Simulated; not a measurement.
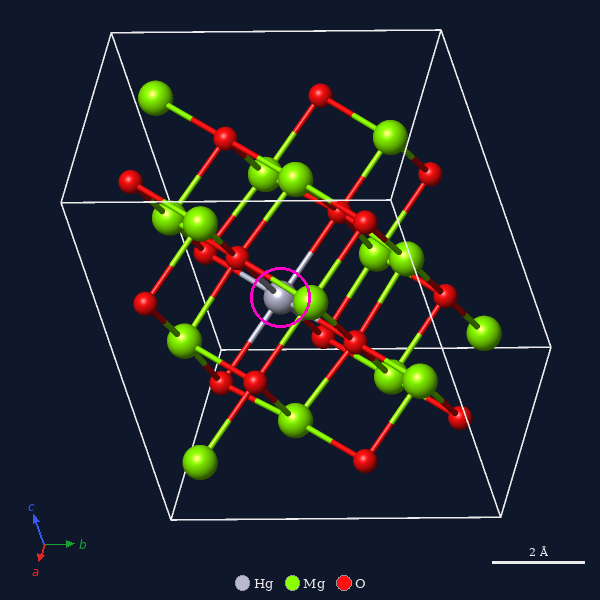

A ball-and-stick rendering, viewed from a general direction. Lines trace the edges of the supercell. The host is MgO, in a cell of 32 sites, and the cell is neutral. A ring marks the defect's site.

Q: Identify the point defect.

A: Mercury on a magnesium site (a substitutional impurity). It is bonded to six O in an octahedral arrangement at about 2.3 Å.

The atoms were relaxed in the host's cell with the program, DFT PBE, scalar-relativistic, plane waves, PAW.

Time and hardware: the PBE relaxation behind this (32 atoms in its input) took 6.5 s of wall time on 8 threads of Arm Neoverse V1, with a peak memory of 0.82 GiB. The machine was shared with other jobs. The program was a development build.
